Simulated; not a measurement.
Ni16O17 (cell with a defect)

Input

```
crystal:
  lattice:
    - [-4.2163272195, -4.2163272195, 4.2163272195]
    - [4.2163272195, -4.2163272195, -4.2163272195]
    - [4.2163272195, 4.2163272195, 4.2163272195]
  atoms:
    - { symbol: Ni, position: [0.25, 0.5, 0.25], spin: 1.6 }
    - { symbol: Ni, position: [0.0, 0.5, 0.5], spin: 1.6 }
    - { symbol: Ni, position: [0.5, 0.25, 0.25], spin: 1.6 }
    - { symbol: Ni, position: [0.25, 0.25, 0.5], spin: 1.6 }
    - { symbol: Ni, position: [0.0, 0.25, 0.75], spin: 1.6 }
    - { symbol: Ni, position: [0.75, 0.5, 0.75], spin: 1.6 }
    - { symbol: Ni, position: [0.5, 0.5, 0.0], spin: 1.6 }
    - { symbol: Ni, position: [0.0, 0.75, 0.25], spin: 1.6 }
    - { symbol: Ni, position: [0.75, 0.0, 0.25], spin: 1.6 }
    - { symbol: Ni, position: [0.5, 0.0, 0.5], spin: 1.6 }
    - { symbol: Ni, position: [0.25, 0.0, 0.75], spin: 1.6 }
    - { symbol: Ni, position: [0.0, 0.0, 0.0], spin: 1.6 }
    - { symbol: Ni, position: [0.75, 0.25, 0.0], spin: 1.6 }
    - { symbol: Ni, position: [0.75, 0.75, 0.5], spin: 1.6 }
    - { symbol: Ni, position: [0.5, 0.75, 0.75], spin: 1.6 }
    - { symbol: Ni, position: [0.25, 0.75, 0.0], spin: 1.6 }
    - { symbol: O, position: [0.25, 0.75, 0.5], spin: 0.32 }
    - { symbol: O, position: [0.0, 0.75, 0.75], spin: 0.32 }
    - { symbol: O, position: [0.5, 0.5, 0.5], spin: 0.32 }
    - { symbol: O, position: [0.25, 0.5, 0.75], spin: 0.32 }
    - { symbol: O, position: [0.0, 0.5, 0.0], spin: 0.32 }
    - { symbol: O, position: [0.75, 0.75, 0.0], spin: 0.32 }
    - { symbol: O, position: [0.5, 0.75, 0.25], spin: 0.32 }
    - { symbol: O, position: [0.0, 0.0, 0.5], spin: 0.32 }
    - { symbol: O, position: [0.75, 0.25, 0.5], spin: 0.32 }
    - { symbol: O, position: [0.5, 0.25, 0.75], spin: 0.32 }
    - { symbol: O, position: [0.25, 0.25, 0.0], spin: 0.32 }
    - { symbol: O, position: [0.0, 0.25, 0.25], spin: 0.32 }
    - { symbol: O, position: [0.75, 0.5, 0.25], spin: 0.32 }
    - { symbol: O, position: [0.75, 0.0, 0.75], spin: 0.32 }
    - { symbol: O, position: [0.5, 0.0, 0.0], spin: 0.32 }
    - { symbol: O, position: [0.25, 0.0, 0.25], spin: 0.32 }
    - { symbol: O, position: [0.0, 0.0, 0.25] }
basis:
  ecutwfc: 420
  xc_grid: 2
kpoints:
  mp_grid: { grid: [5, 5, 5], shift: [0.0, 0.0, 0.0] }
hamiltonian:
  xc: pbe
scf:
  occupations: { method: gaussian, width: 0.1 }
output:
  forces: true
  stress: false
  eigenvalues: true
  populations: true
  write_density: true
  write_potential: true
  elf: true
  volumetric_format: npy
magnetization:
  spin_polarized: true
relax:
  adjacent_minimum: "off"
  f_tol: 0.025
  max_steps: 45
```

Run with:

```sh
dft run input.yaml --threads 4 --pin off --max-ram 10240MiB --backend cpu --events-out ev --progress --plain --runs-dir out
```

The fields are those of the run's last geometry, not of the input's.

The SCF solution may not be the lowest one; the program warned that another magnetic order may lie lower and a starting moment wasn't kept; spin-polarised.

Computed with an electronic-structure code, DFT PBE, scalar-relativistic, plane waves, PAW.

Core electrons are frozen (PAW), and the valence fields are smoothed inside the atomic spheres.

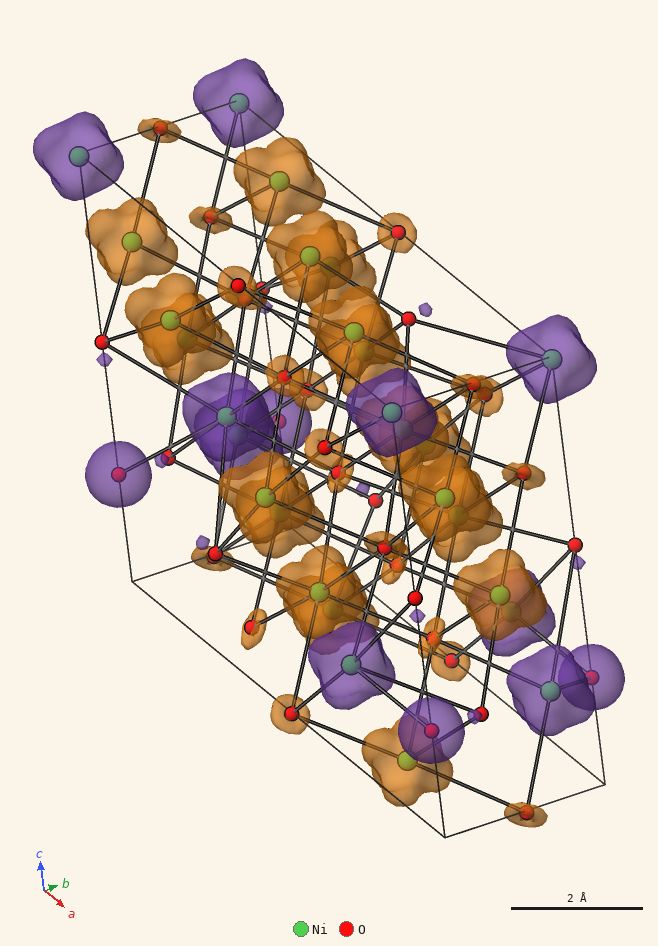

Figure 1. Isosurfaces of the magnetisation density (up minus down) at +0.3 (orange) and −0.3 e/Å³ (purple), seen slightly off an axis. Sticks mark near contacts.

Describe the spin distribution.

Answer. The largest spin moments sit on Ni: +1.3 μB (×12) and −1.4 μB (×4); O: −0.5 μB in one cell of 33 atoms, with smaller moments on other sites: O (up to +0.15 μB): ferrimagnetic (opposed moments on unlike sites) in this solution. The cell of the calculation (33 atoms) carries 11.9 μB of net spin moment.

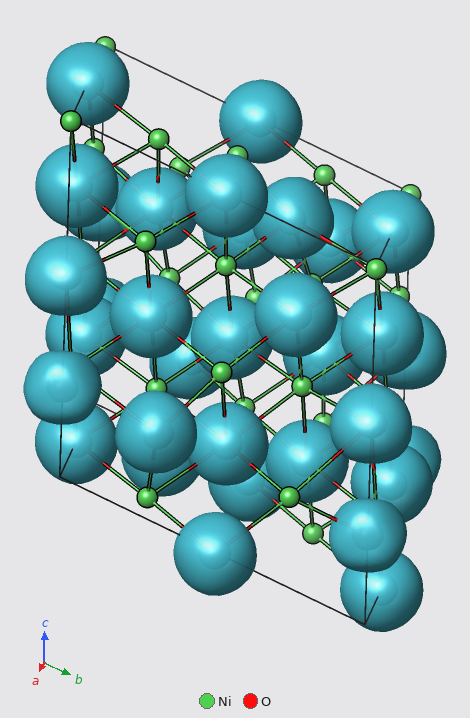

Figure 2. Isosurface of the electron localisation function at 0.65 (cyan), seen at an oblique angle. Core shells and regions of very low density are left out. Sticks mark near contacts.

What do the ELF domains correspond to?

Answer. At this value the surface marks out 17 regions wrapped around O (the valence shell of each), counted in one cell of 33 atoms. Any copies at cell faces, edges or corners count once. Along the contacts the grid gives the following. Ni–O (1.88 Å): the ELF peaks at about 0.85 in the valence shell of O, 0.6 Å from its nucleus, and is about 0.25 at the midpoint (no localised pair shows between them). Ni–O (1.94 Å): the ELF peaks at about 0.80 in the valence shell of O, 0.6 Å from its nucleus, and is about 0.20 at the midpoint (no localised pair shows between them).

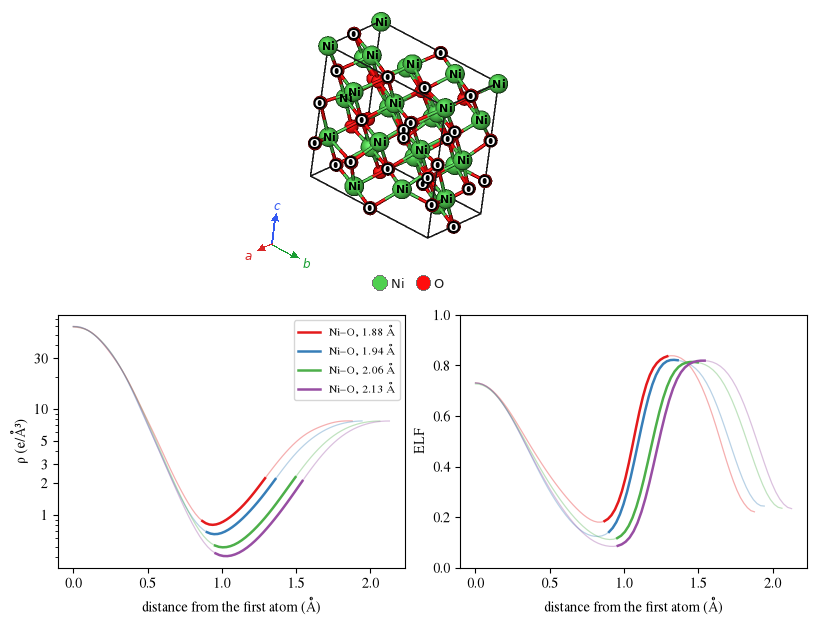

Figure 3. Valence electron density and ELF along straight lines between neighbouring atoms. Thin, pale parts lie inside the atomic spheres. The structure is drawn too.

What can be read from the curves?

Answer. Ni–O (1.88 Å): ρ at the midpoint is about 0.8 e/Å³; the ELF peaks at about 0.85 in the valence shell of O, 0.6 Å from its nucleus, and is about 0.25 at the midpoint; no localised pair shows between them.
Ni–O (1.94 Å): ρ is about 0.66 e/Å³ halfway; the ELF peaks at about 0.80 in the valence shell of O, 0.6 Å from its nucleus, and is about 0.20 at the midpoint: no shared electron pair shows on this line.
Ni–O (2.06 Å): ρ at the midpoint is about 0.5 e/Å³; the ELF peaks at about 0.80 in the valence shell of O, 0.6 Å from its nucleus, and is about 0.15 at the midpoint (no shared electron pair shows on this line).
Ni–O (2.13 Å): ρ at the midpoint is about 0.41 e/Å³; the ELF peaks at about 0.80 in the valence shell of O, 0.6 Å from its nucleus, and is about 0.15 at the midpoint (no shared electron pair shows on this line).

Timing: the PBE relaxation behind this (33 atoms in its input) took 3.4 min on 4 threads of AMD EPYC 9R45 (Zen 5), with a peak memory of 2.5 GiB. The host was shared, so the time is rough. The program was a development build.
